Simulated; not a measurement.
**Single-point calculation, with input and output: Ti12CO (part 1 of 2)**

The run: single-point calculation of Ti12CO (slab, 14 atoms in the cell). Method and program: DFT PBE, scalar-relativistic, plane waves, PAW, PAW set soft_1, no spin polarisation.

The structure derives from an entry of the Crystallography Open Database. Figures and captions count atoms from 1; the log counts them from 0 in places.

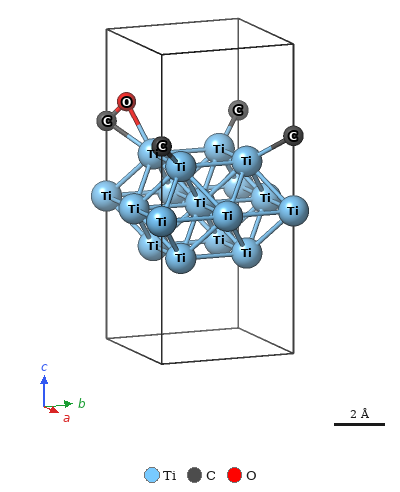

Fig. 1: The structure as given in the input (ball-and-stick view of the cell of the calculation, with the vacuum cut short, seen slightly off an axis). An atom can appear more than once, as a periodic image.

Input:
```yaml
crystal:
  lattice:
    - [5.8150893858, 0.0, 0.0]
    - [0.0, 5.8150893858, 0.0]
    - [0.0, 0.0, 21.805982752]
  atoms:
    - { symbol: Ti, position: [0.25, 0.25, 0.1834358967] }
    - { symbol: Ti, position: [0.25, 0.75, 0.1834358967] }
    - { symbol: Ti, position: [0.75, 0.25, 0.1834358967] }
    - { symbol: Ti, position: [0.75, 0.75, 0.1834358967] }
    - { symbol: Ti, position: [0.0, 0.0, 0.2707039498] }
    - { symbol: Ti, position: [0.0, 0.5, 0.2707039498] }
    - { symbol: Ti, position: [0.5, 0.0, 0.2707039498] }
    - { symbol: Ti, position: [0.5, 0.5, 0.2707039498] }
    - { symbol: Ti, position: [0.25, 0.25, 0.3579743615] }
    - { symbol: Ti, position: [0.25, 0.75, 0.3579743615] }
    - { symbol: Ti, position: [0.75, 0.25, 0.3579743615] }
    - { symbol: Ti, position: [0.75, 0.75, 0.3579743615] }
    - { symbol: C, position: [0.0, 0.0, 0.4134637202] }
    - { symbol: O, position: [0.0705271933, 0.1221566821, 0.4510792625] }
basis:
  ecutwfc: 420
kpoints:
  mp_grid: { grid: [5, 5, 1] }
hamiltonian:
  xc: pbe
  pseudopotentials: { kind: paw, paw: { folder: soft_1 } }
scf:
  occupations: { method: gaussian, width: 0.1 }
output:
  forces: true
  eigenvalues: true
efield:
  axis: 3
  dipole_correction: true
  ramp_width: 0.04
```

Hardware: 2 threads of Arm Neoverse V1, 24 GiB of memory available, shared host.

Command:
```bash
dft run input.yaml --threads 2 --pin off --max-ram 6144MiB --backend cpu --events-out ev --progress --plain --runs-dir out
```

What the program printed:
```
Engine: dft, aarch64-unknown-linux-gnu
Pseudopotentials: kind: paw
Pseudopotential: Ti, paw, valence charge 12, recommended cutoff 420 eV (normal), [file]
Pseudopotential: C, paw, valence charge 4, recommended cutoff 420 eV (normal), [file]
Pseudopotential: O, paw, valence charge 6, recommended cutoff 420 eV (normal), [file]
Functional definition: PBE
  parameter kappa = 0.804
  parameter beta = 0.06672455060314922
  exchange = pbe_x(kappa = kappa, mu = beta*pi^2/3)
  correlation = pbe_c(beta = beta)
Crystal: 14 atoms, lattice volume = 737.375 Å³
Basis set: ecut = 420 eV, 14437 PW (Γ), exchange–correlation on 80×80×300 points (8 copies of the dense FFT grid, shifted against one another)
Bands: 93, of which v1, the nominal top of the filled ones, is band 77 counted from 1 (76 counted from 0)
Symmetry: 1 space group operations
Space group: P1 (ITA 1), of the structure as read, at distance tolerance 9.0e-5 Å
k-points: 13 of 25 (time reversal used)
Non-local potential: Ti, projectors of the file, l = 0: 3, l = 1: 2, l = 2: 3, l = 3: 1
Non-local potential: C, projectors of the file, l = 0: 2, l = 1: 2, l = 2: 1
Non-local potential: O, projectors of the file, l = 0: 2, l = 1: 2, l = 2: 1
PAW form: soft (Blöchl's): semilocal exchange-correlation on the pseudo side does not see the compensation charge
PAW one-centre angular grid: Ti, 590 points (default); XC on 64 Gauss nodes
PAW one-centre angular grid: C, 110 points (default); XC on 64 Gauss nodes
PAW one-centre angular grid: O, 110 points (default); XC on 64 Gauss nodes
Initial density: superposition of atomic densities (neutral atoms: chi_scale 0, normalization atom)
Initial wavefunctions: pseudopotential atomic-orbital guess
Functional: x = pbe(κ = 0.804, μ = 0.2195149727645171), c = pbe(β = 0.06672455060314922)
SCF iter   1: F=—  HF=-30823.511804 eV  |F-HF|=—  |Δ(HF+E_count)|=         —  Δρ=5.98e-2  dr2=1.58e2  ethr=3.10e-3  p=0.000 e·Å  D=1.67e-8 V/Å  ΔV_dip=-0.00 eV  dr2_dipole=4.12e-1  V_vac-E_F(+/−)=8.14/8.14 eV  ⟨swp⟩=9.2  Hψ=5759  notcnv=0
efield: sawtooth ramp at fractional position 0.7973 (placed from the atoms, in the widest stretch of the axis that holds none; the zero of the levels goes with the place), width 0.0400; the density the first Hamiltonian is built on has a dipole p = 0.000 e·Å; the dipole correction subtracts the counter field D = 1.67e-8 V/Å, which shifts the + side's vacuum level by -0.00 eV against the − side's; the planar-averaged density in the ramp window peaks in size at 1.5e-7 e/Å³
preconditioner: auto → LDOS  [metal: Δε(μ)=0.046 eV  Ē_g=3.714 eV  σ=0.100 eV  W_gap=0.25  n_scr=110 (ndim 8)  ℏωp=10.2 eV  f_vac=0.598  D(μ)=7.31/eV (n_scr^D=28)  β→1.0]
SCF iter   2: F=—  HF=-30886.909234 eV  |F-HF|=—  |Δ(HF+E_count)|=    6.34e1  Δρ=1.26e-1  dr2=2.59e3  ethr=3.10e-3  p=-1.216 e·Å  D=-2.98e-1 V/Å  ΔV_dip=6.51 eV  dr2_dipole=1.23e3  V_vac-E_F(+/−)=2.74/-3.77 eV  ⟨swp⟩=23.2  Hψ=15678  notcnv=0  defer=67  recentre
SCF iter   3: F=—  HF=-30810.773249 eV  |F-HF|=—  |Δ(HF+E_count)|=    7.61e1  Δρ=2.84e-2  dr2=2.09e1  ethr=3.10e-3  p=-0.104 e·Å  D=-2.56e-2 V/Å  ΔV_dip=0.56 eV  dr2_dipole=1.42e0  V_vac-E_F(+/−)=7.13/6.62 eV  ⟨swp⟩=15.3  Hψ=9190  notcnv=0  defer=65
SCF iter   4: F=—  HF=-30808.252188 eV  |F-HF|=—  |Δ(HF+E_count)|=    2.52e0  Δρ=1.11e-2  dr2=6.93e0  ethr=3.10e-3  p=0.886 e·Å  D=2.17e-1 V/Å  ΔV_dip=-4.74 eV  dr2_dipole=2.32e0  V_vac-E_F(+/−)=5.96/10.68 eV  ⟨swp⟩=5.5  Hψ=2421  notcnv=0  defer=69
SCF iter   5: F=—  HF=-30807.818710 eV  |F-HF|=—  |Δ(HF+E_count)|=   4.33e-1  Δρ=6.87e-3  dr2=2.26e0  ethr=3.10e-3  p=0.958 e·Å  D=2.35e-1 V/Å  ΔV_dip=-5.13 eV  dr2_dipole=1.02e0  V_vac-E_F(+/−)=5.36/10.46 eV  ⟨swp⟩=3.0  Hψ=1499  notcnv=0  defer=63
SCF iter   6: F=—  HF=-30807.120370 eV  |F-HF|=—  |Δ(HF+E_count)|=   6.98e-1  Δρ=3.91e-3  dr2=7.88e-1  ethr=1.47e-3  p=0.486 e·Å  D=1.19e-1 V/Å  ΔV_dip=-2.60 eV  dr2_dipole=6.49e-2  V_vac-E_F(+/−)=4.97/7.55 eV  ⟨swp⟩=5.7  Hψ=1865  notcnv=0  defer=77
SCF iter   7: F=—  HF=-30806.887839 eV  |F-HF|=—  |Δ(HF+E_count)|=   2.33e-1  Δρ=6.10e-3  dr2=4.00e0  ethr=5.12e-4  p=-0.172 e·Å  D=-4.23e-2 V/Å  ΔV_dip=0.92 eV  dr2_dipole=1.53e0  V_vac-E_F(+/−)=4.59/3.67 eV  ⟨swp⟩=5.4  Hψ=2272  notcnv=0  defer=69  recentre
SCF iter   8: F=—  HF=-30806.842851 eV  |F-HF|=—  |Δ(HF+E_count)|=   4.50e-2  Δρ=2.24e-3  dr2=3.06e-1  ethr=5.12e-4  p=-0.341 e·Å  D=-8.37e-2 V/Å  ΔV_dip=1.82 eV  dr2_dipole=1.88e-1  V_vac-E_F(+/−)=4.53/2.72 eV  ⟨swp⟩=2.4  Hψ=1305  notcnv=0  defer=61
SCF iter   9: F=—  HF=-30806.901777 eV  |F-HF|=—  |Δ(HF+E_count)|=   5.89e-2  Δρ=1.84e-3  dr2=5.57e-1  ethr=1.98e-4  p=-0.444 e·Å  D=-1.09e-1 V/Å  ΔV_dip=2.38 eV  dr2_dipole=3.97e-1  V_vac-E_F(+/−)=4.38/2.03 eV  ⟨swp⟩=2.0  Hψ=1512  notcnv=0  defer=60
SCF iter  10: F=—  HF=-30806.835383 eV  |F-HF|=—  |Δ(HF+E_count)|=   6.64e-2  Δρ=1.07e-3  dr2=1.27e-1  ethr=1.98e-4  p=-0.132 e·Å  D=-3.24e-2 V/Å  ΔV_dip=0.71 eV  dr2_dipole=3.96e-2  V_vac-E_F(+/−)=4.44/3.74 eV  ⟨swp⟩=3.0  Hψ=1539  notcnv=0  defer=60
SCF iter  11: F=—  HF=-30806.836174 eV  |F-HF|=—  |Δ(HF+E_count)|=   7.90e-4  Δρ=6.26e-4  dr2=4.26e-2  ethr=8.22e-5  p=-0.105 e·Å  D=-2.58e-2 V/Å  ΔV_dip=0.56 eV  dr2_dipole=1.58e-2  V_vac-E_F(+/−)=4.43/3.87 eV  ⟨swp⟩=1.5  Hψ=1211  notcnv=0  defer=60
SCF iter  12: F=—  HF=-30806.836214 eV  |F-HF|=—  |Δ(HF+E_count)|=   4.07e-5  Δρ=4.28e-4  dr2=2.02e-2  ethr=2.77e-5  p=-0.100 e·Å  D=-2.45e-2 V/Å  ΔV_dip=0.53 eV  dr2_dipole=8.53e-3  V_vac-E_F(+/−)=4.42/3.88 eV  ⟨swp⟩=1.9  Hψ=1348  notcnv=0  defer=60
SCF iter  13: F=—  HF=-30806.835902 eV  |F-HF|=—  |Δ(HF+E_count)|=   3.12e-4  Δρ=2.14e-4  dr2=7.20e-3  ethr=1.31e-5  p=-0.104 e·Å  D=-2.56e-2 V/Å  ΔV_dip=0.56 eV  dr2_dipole=3.24e-3  V_vac-E_F(+/−)=4.41/3.85 eV  ⟨swp⟩=1.9  Hψ=1360  notcnv=0  defer=60
SCF iter  14: F=—  HF=-30806.835720 eV  |F-HF|=—  |Δ(HF+E_count)|=   1.82e-4  Δρ=6.16e-5  dr2=3.64e-4  ethr=4.68e-6  p=-0.111 e·Å  D=-2.71e-2 V/Å  ΔV_dip=0.59 eV  dr2_dipole=1.79e-4  V_vac-E_F(+/−)=4.41/3.81 eV  ⟨swp⟩=2.1  Hψ=1273  notcnv=0  defer=60
SCF iter  15: F=—  HF=-30806.835746 eV  |F-HF|=—  |Δ(HF+E_count)|=   2.65e-5  Δρ=2.40e-5  dr2=6.79e-6  ethr=2.37e-7  p=-0.112 e·Å  D=-2.76e-2 V/Å  ΔV_dip=0.60 eV  dr2_dipole=8.93e-7  V_vac-E_F(+/−)=4.41/3.81 eV  ⟨swp⟩=2.8  Hψ=1464  notcnv=0  defer=60
SCF iter  16: F=—  HF=-30806.835761 eV  |F-HF|=—  |Δ(HF+E_count)|=   1.49e-5  Δρ=1.44e-5  dr2=1.00e-5  ethr=4.41e-9  p=-0.113 e·Å  D=-2.78e-2 V/Å  ΔV_dip=0.61 eV  dr2_dipole=3.02e-6  V_vac-E_F(+/−)=4.41/3.80 eV  ⟨swp⟩=4.2  Hψ=2170  notcnv=0  defer=61
SCF iter  17: F=—  HF=-30806.835762 eV  |F-HF|=—  |Δ(HF+E_count)|=   4.16e-7  Δρ=6.97e-6  dr2=2.15e-6  ethr=4.41e-9  p=-0.113 e·Å  D=-2.78e-2 V/Å  ΔV_dip=0.61 eV  dr2_dipole=5.78e-7  V_vac-E_F(+/−)=4.41/3.80 eV  ⟨swp⟩=2.0  Hψ=1304  notcnv=0  defer=61
SCF iter  18: F=—  HF=-30806.835762 eV  |F-HF|=—  |Δ(HF+E_count)|=   3.02e-7  Δρ=2.29e-6  dr2=1.56e-7  ethr=1.40e-9  p=-0.113 e·Å  D=-2.78e-2 V/Å  ΔV_dip=0.61 eV  dr2_dipole=3.76e-8  V_vac-E_F(+/−)=4.41/3.80 eV  ⟨swp⟩=2.1  Hψ=1351  notcnv=0  defer=61
SCF iter  19: F=-30806.835762 eV  HF=-30806.835762 eV  |F-HF|=1.85e-8  |Δ(HF+E_count)|=   6.06e-8  Δρ=9.06e-7  dr2=1.27e-8  ethr=6.49e-11  p=-0.113 e·Å  D=-2.78e-2 V/Å  ΔV_dip=0.61 eV  dr2_dipole=1.71e-12  V_vac-E_F(+/−)=4.41/3.80 eV  ⟨swp⟩=28.7  Hψ=8758  notcnv=0
SCF 1 converged in 19 iterations: F = -30806.835762 eV  dr2 = 1.27e-8
  greatest PAW one-centre occupation: 0.999 electrons in one spin orbital (limit 2), on the Ti atom at site 6 (counted from 0), in its partial waves of l = 0
```

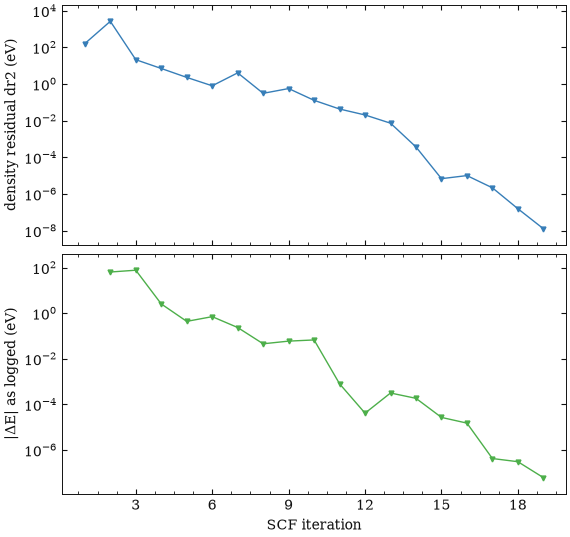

Fig. 2: Convergence of the self-consistent field: density residual dr2 and size of the energy change against the SCF iteration. The residual falls unevenly and jumps up by a factor of two or more 2 times on the way down.

```
SCF converged after 19 iterations
Free energy (F): -30806.835762 eV
Harris-Foulkes:  -30806.835762 eV  (|F-HF|=1.85e-8)
Internal energy: -30806.675220 eV  (E = F + TS)
E sigma→0 (E₀):  -30806.755491 eV
Entropy (-TS):   -0.160542 eV (-11.467 meV/atom)
Fermi energy:    1.137129 eV
Dipole field:    D = -0.027764 V/Å  (p = -0.113138 e·Å, saw-weighted, corrected)
Work function:   Φ+ = 4.4098 eV   Φ− = 3.8044 eV
Levels:          The Fermi level and band energies are counted from a zero that moves with the ramp; work functions are not
--- Per-component energies (eV) ---
  E_band       = -3724.500680
  E_kinetic    = 3627.275272
  E_local      = -130068.942518  (includes V_loc(G=0)·N_el)
  E_nonlocal   = 809.680168
  E_hartree    = 62968.844940
  E_xc         = -1504.317019
  E_vxc        = -1883.490816  (∫ρ·V_xc dr)
  E_paw        = -12772.201335  (= ΣΔE_a)
  E_vpaw       = -2143.357797  (= ΣTr[D̂ρ^β])
  E_aug_tail   = -0.000150  (compensation charges beyond the density's cutoff)
  E_efield     = 0.001571  (sawtooth field / dipole correction)
  E_vefield    = -3.336287  (∫n·V_field dr)
  E_ewald      = 46132.983851
  E_smearing   = -0.160542  (= −TS)
  E_closure    = -0.000000  (closes the sum)
  Σ components = -30806.835762   (vs F -30806.835762, Δ=0.00e0)
```

The PBE single point behind this (14 atoms in its input) needed 1.8 min of wall time on 2 threads of Arm Neoverse V1. The machine was shared, so the time is rough. The program was a development build.
